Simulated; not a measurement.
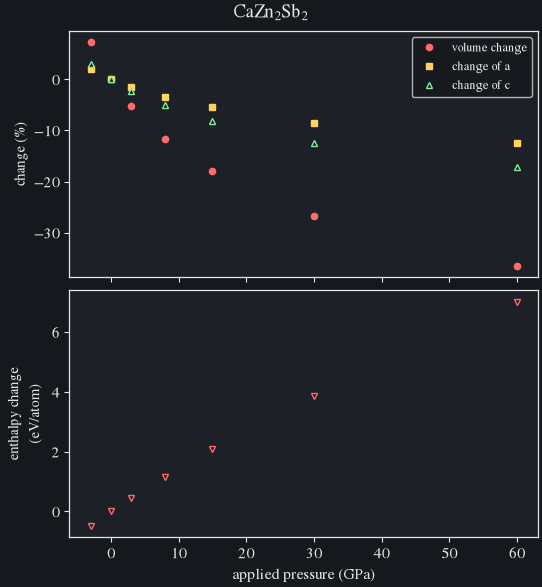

Plotted: volume change, change of a, change of c and enthalpy change against applied pressure for CaZn₂Sb₂, space group P-3m1 (No. 164).

Structure:
```
Ca Zn Sb
1.0
     4.41100    0.00000    0.00000
    -2.20550    3.82000    0.00000
     0.00000    0.00000    7.34300
Ca Zn Sb
1 2 2
Cartesian
  0.0000 0.0000 0.0000
  0.0000 2.5467 4.6437
  2.2055 1.2733 2.6993
  0.0000 2.5467 1.8842
  2.2055 1.2733 5.4588
```

Method: volume, enthalpy and cell of a crystal along a series of hydrostatic pressures at zero temperature, keeping its symmetry; changes are against the given cell; the k mesh follows the cell and the gap; plane waves with PAW datasets, Γ-centred k mesh; energies extrapolated to zero smearing. Level: PBEsol, no spin polarisation.

| setting | value |
| --- | --- |
| wave cutoff | 420 eV |
| occupations | Gaussian |
| k mesh at zero pressure | 12×12×6 |
| smearing width at zero pressure | 0.1 eV |

The change of b equals the change of a.

What does the volume change do across the range?

It falls from 7.28 % at applied pressure −3 GPa to −36.54 % at 60 GPa.

What does the change of a do across the range?

It falls from 2.02 % at applied pressure −3 GPa to −12.46 % at 60 GPa.

Limits of the calculation: far from the equilibrium volume.

The computed values:

| applied pressure (GPa) | volume change (%) | change of a (%) | change of c (%) | enthalpy change (eV/atom) |
| --- | --- | --- | --- | --- |
| −3 | 7.28 | 2.02 | 3.06 | −0.48 |
| 0 | 0.00 | 0.00 | 0.00 | 0.00 |
| 3 | −5.26 | −1.56 | −2.24 | 0.45 |
| 8 | −11.65 | −3.50 | −5.13 | 1.16 |
| 15 | −17.94 | −5.47 | −8.16 | 2.08 |
| 30 | −26.66 | −8.47 | −12.45 | 3.87 |
| 60 | −36.54 | −12.46 | −17.18 | 7.01 |

Run times: 7 timed runs behind this (inputs of 5 atoms) took 77 s to 2.8 min of wall time each (median 2.6 min), on 1 to 2 threads of AMD EPYC 7R32 (Zen 2) or Arm Neoverse V1. Of these: PBEsol cell relaxation, 77 s on 2 threads. Launch command of the longest: `dft run input.yaml --threads 1 --pin off --max-ram 2560MiB --backend cpu --events-out ev --progress --plain --runs-dir out`. The hosts were shared, so the times are rough. The program was a development build.
